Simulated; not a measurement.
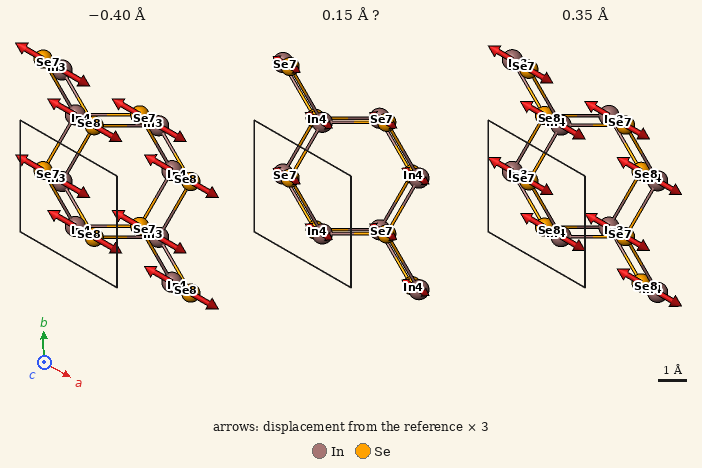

Energy scan for a crystal of InSe (P6_3/mmc), in which a normal mode at the zone centre (one arbitrary combination within a set of 2 degenerate modes) is frozen in with the cell fixed, the amplitude being the largest displacement of an atom. Style: ball-and-stick. Shown: the cell of the calculation, repeated 2 × 2 × 1 with one cell outlined, along the c axis. Red arrows: displacements from the reference.

The calculation used an electronic-structure code, DFT PBE, scalar-relativistic, plane waves, PAW. Settings: plane-wave cutoff 420 eV; k-point mesh 12 × 12 × 2; occupations gaussian; smearing width 0.05 eV; no spin polarisation. Energies (free energies at the smearing named) are counted from the relaxed crystal.

```
largest displacement (Å)  energy change (meV/cell)
                   −0.40                      6.14
                   −0.20                      1.65
                    0.00                      0.00
                    0.10                      0.42
                    0.15                         ?
                    0.25                      2.54
                    0.30                      3.60
                    0.35                      4.81
```

Q: One row is withheld. What is its energy?

A: A straight line between the two neighbours gives 1.13 meV/cell. A cubic through the four nearest rows (0.00, 0.10, 0.25, 0.30) gives, with Lagrange weights, (−0.1000)(0.00) + (0.7500)(0.42) + (0.6000)(2.54) + (−0.2500)(3.60) = 0.94 meV/cell. The calculation gives 0.94 meV/cell, so the cubic is right to the digits shown and the straight line 0.19 meV/cell too high, as the curve bends upwards here.

The whole profile:

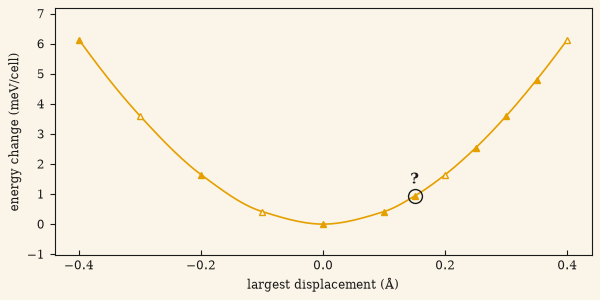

Limits of the set-up: without a dispersion correction the spacing of layers or molecules that only dispersion holds together is unreliable.

Wall-clock times, where recorded: PBE single point (8 runs, 8 atoms), 34 to 83 s each; PBE phonon run, 7.2 min. They ran on 2 threads of Arm Neoverse V2 or Intel Xeon at 2.5 GHz (Skylake/Cascade Lake). Launch command: `dft run input.yaml --threads 2 --pin off --max-ram 5120MiB --backend cpu --events-out ev --progress --plain --runs-dir out`. Each time covers all that its run computed. The hosts were shared with other jobs. The program was a development build.
